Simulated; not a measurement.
```cif
data_structure
_symmetry_space_group_name_H-M 'P 1'
_symmetry_Int_Tables_number 1
_cell_length_a 5.7140
_cell_length_b 5.7140
_cell_length_c 5.7140
_cell_angle_alpha 90.000
_cell_angle_beta 90.000
_cell_angle_gamma 90.000
_cell_volume 186.56
loop_
_atom_site_label
_atom_site_type_symbol
_atom_site_fract_x
_atom_site_fract_y
_atom_site_fract_z
_atom_site_occupancy
Lu1 Lu 0.50000 0.00000 0.00000 1
Lu2 Lu 0.00000 0.50000 0.00000 1
Lu3 Lu 0.00000 0.00000 0.50000 1
Lu4 Lu 0.50000 0.50000 0.50000 1
As1 As 0.00000 0.00000 0.00000 1
As2 As 0.50000 0.50000 0.00000 1
As3 As 0.50000 0.00000 0.50000 1
As4 As 0.00000 0.50000 0.50000 1
```

Space group Fm-3m; a cell that goes back to a database of computed crystals (as listed there, or changed since), not necessarily the ambient phase.

Method: DFT, r2SCAN, PAW with the program's default frozen-core files, scalar-relativistic.

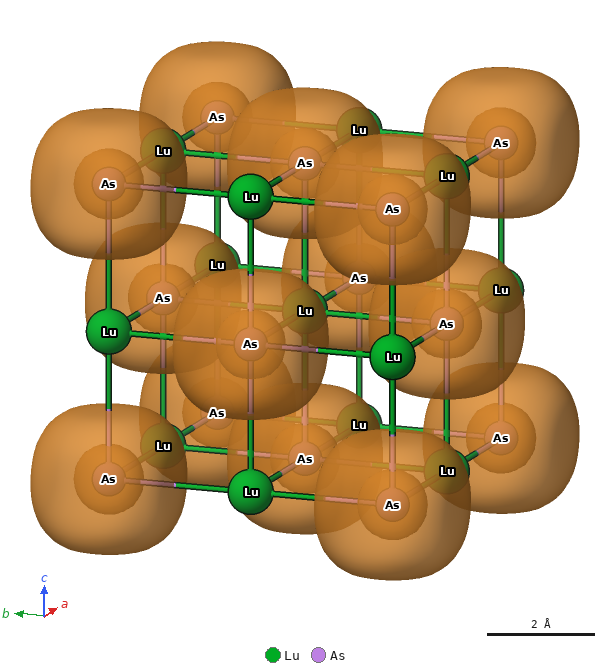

LuAs. Isosurface of the ELF at 0.55 (orange), seen at an oblique angle. Only the valence region is drawn (cores and ρ < 0.01 e/Å³ removed). Sticks mark near contacts.

> Describe the localisation domains.

The surface consists of four regions wrapped around As (the valence shell of each), counted in one cell of 8 atoms. Any copies at cell faces, edges or corners count once. Profiles from the grid: Lu–As (2.86 Å): the ELF is about 0.40 at the midpoint.

> Does the calculation make it a metal, or give it a gap?

It is metallic or semimetallic at this level of theory: no gap opens.

Time and hardware: the run behind this (2 atoms in its input) needed 13 s on one thread of Arm Neoverse V2, with a peak memory of 0.52 GiB. Launch command: `dft run input.yaml --threads 1 --pin off --max-ram 2048MiB --backend cpu --events-out ev --progress --plain --runs-dir out`. The host was shared with other jobs. The program was a development build.
